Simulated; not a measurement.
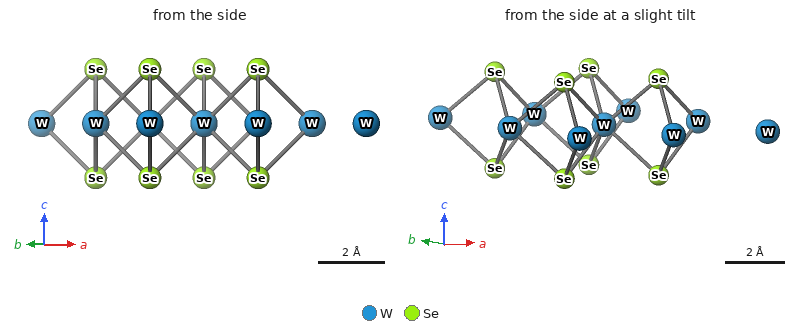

A ball-and-stick picture of a periodic sheet, seen from the side and from the side at a slight tilt. The surface normal points up in side views; the vacuum is left out. 2×2 cells are drawn in the plane, with atoms at the edges repeated.

The cell holds 1 W, 2 Se.

Question: With which atoms do the two faces end?

Answer: The top face ends in Se, the bottom face in Se. The two faces are alike.

Question: Estimate the thickness.

Answer: About 3.3 Å from the lowest to the highest atom.

Question: Give the sequence of planes from the top.

Answer: Three planes: Se / W / Se.

Question: Describe the coordination and connectivity.

Answer: The neighbours of W are six Se in a trigonal prismatic arrangement at about 2.6 Å. The neighbours of Se are three W in a trigonal pyramidal arrangement at about 2.6 Å. Some metal-metal contacts may not be counted. The contacts within bonding distance build WSe2 layers parallel to the surface.

The structure was taken from a structure listed in the Materials Project. The cell was then strained or its atoms displaced on purpose. It was run through an electronic-structure code as a DFT input.

At this level of theory the run's own cell isn't at rest (forces up to 0.7 eV/Å), so its distances can differ from those at equilibrium, the more so the softer the solid.

Cost: the PBEsol single point behind this (3 atoms in its input) needed 80 s of wall time on one thread of Intel Xeon at 2.5 GHz (Skylake/Cascade Lake), with a peak memory of 0.6 GiB. The command was `dft run input.yaml --threads 1 --pin off --max-ram 2560MiB --backend cpu --events-out ev --progress --plain --runs-dir out`. The host was shared with other jobs. The program was a development build.
